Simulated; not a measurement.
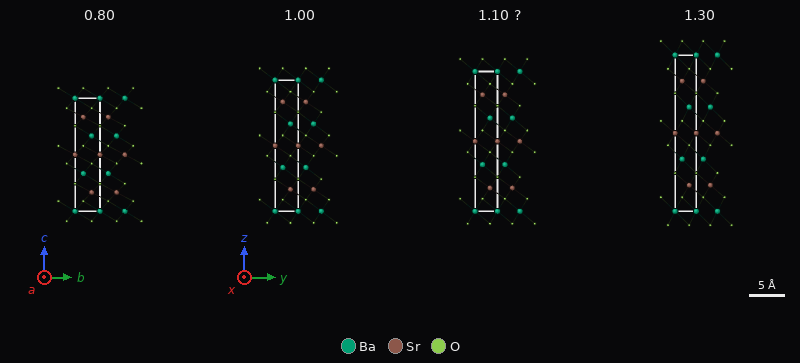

Energy scan for solid BaSrO₂ (R-3m), in which the ratio of the cell's length along z to its lengths across, counted as 1 for the reference, is changed at fixed volume (a c/a path), with the atoms kept at their fractional coordinates. x, y and z are the Cartesian axes of the input. Style: ball-and-stick. Shown: the conventional cell (3 times the calculation's cell), repeated 2 × 2 × 1 with one cell outlined, along the a axis. Lengths and directions refer to the drawn axes.

Theory: DFT PBE, scalar-relativistic, plane waves, PAW. Settings: plane-wave cutoff 420 eV; k-point mesh 9 × 9 × 9; occupations gaussian; smearing width 0.05 eV; no spin polarisation. Energies (free energies at the smearing named) are counted from the cell as listed in its source, which wasn't relaxed.

```json
{"axial ratio over its reference value": "0.80", "ΔE (meV/atom)": "133"}
{"axial ratio over its reference value": "0.85", "ΔE (meV/atom)": "78"}
{"axial ratio over its reference value": "0.92", "ΔE (meV/atom)": "23"}
{"axial ratio over its reference value": "0.96", "ΔE (meV/atom)": "6"}
{"axial ratio over its reference value": "1.00", "ΔE (meV/atom)": "0"}
{"axial ratio over its reference value": "1.05", "ΔE (meV/atom)": "9"}
{"axial ratio over its reference value": "1.10", "ΔE (meV/atom)": "?"}
{"axial ratio over its reference value": "1.20", "ΔE (meV/atom)": "148"}
{"axial ratio over its reference value": "1.30", "ΔE (meV/atom)": "336"}
```

One row is withheld. What is its energy?

Answer. A straight line between the two neighbours gives 55 meV/atom. A cubic through the four nearest rows (1.00, 1.05, 1.20, 1.30) gives, with Lagrange weights, (−0.3333)(0) + (1.0667)(9) + (0.3333)(148) + (−0.0667)(336) = 37 meV/atom. The calculation gives 36 meV/atom, so the cubic is 1 meV/atom too high and the straight line 19 meV/atom too high, as the curve bends upwards here.

The whole profile:

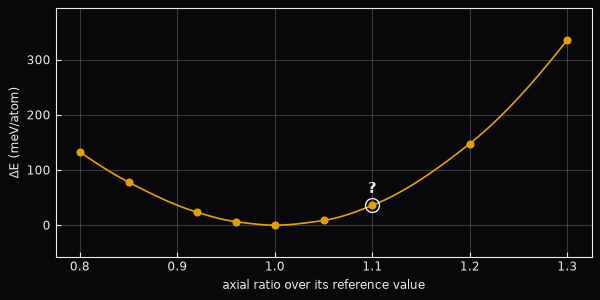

Time and hardware: 9 of the runs behind this (PBE single point; inputs of 4 atoms) took 3.6 to 4.3 s of wall time each (median 3.9 s), on one thread (processor not recorded). Launch command: `dft run input.yaml --threads 1 --pin off --max-ram 1228MiB --backend cpu --events-out ev --progress --plain --runs-dir out`. The program was a development build.
